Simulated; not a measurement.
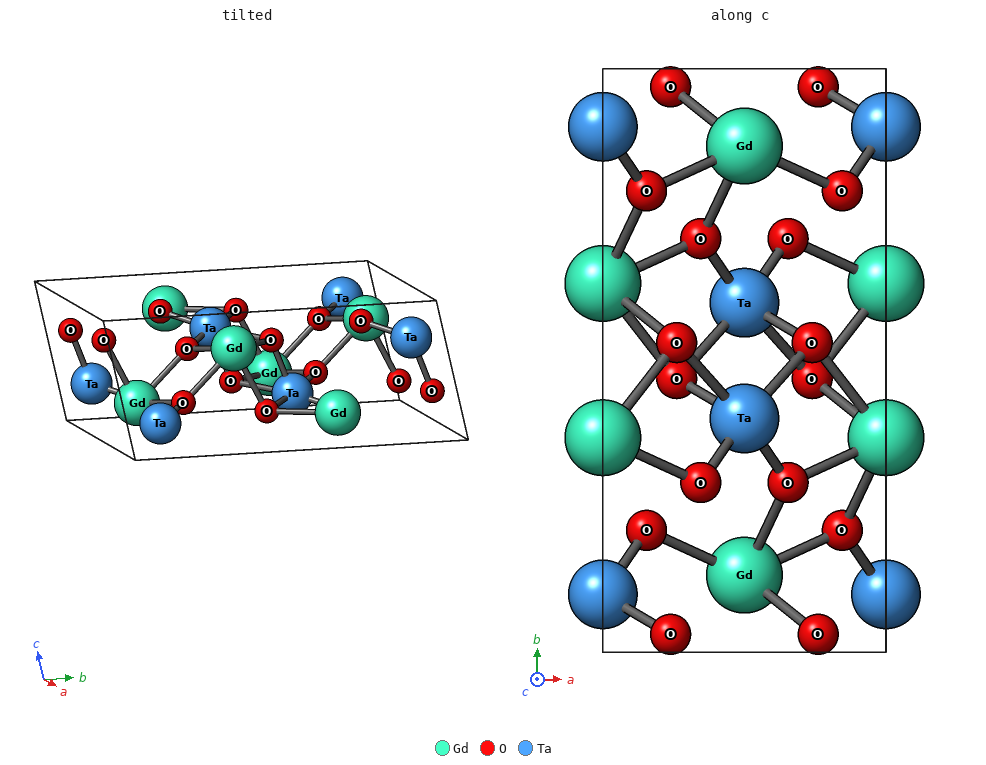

Drawn in the ball-and-stick manner and seen slightly off an axis and along the c axis. The frame is the conventional unit cell; atoms at its boundary are shown with their periodic copies.

**Read off the composition.**

GdTaO4. The cell holds 4 Gd, 4 Ta, 16 O, counting shared atoms by their share.

**Which of the Bravais lattices applies?**

Base-centred monoclinic.

**Does the bonding give isolated units, chains, sheets or a framework?**

The bonds build a three-dimensional framework.

The cell started as a structure based on an entry of the Materials Project, with elements exchanged, so it need not be a known form of the compound. Earlier steps of the study, as a rule a relaxation of our own, may have changed the cell and positions, so they can lie some per cent off the listed ones. A calculation with the program used it as input.

Time and hardware: the PBEsol+U single point behind this (24 atoms in its input) took 12 s on 8 threads of Arm Neoverse V1, with a peak memory of 1.9 GiB. The host was shared, and the program was a development build.
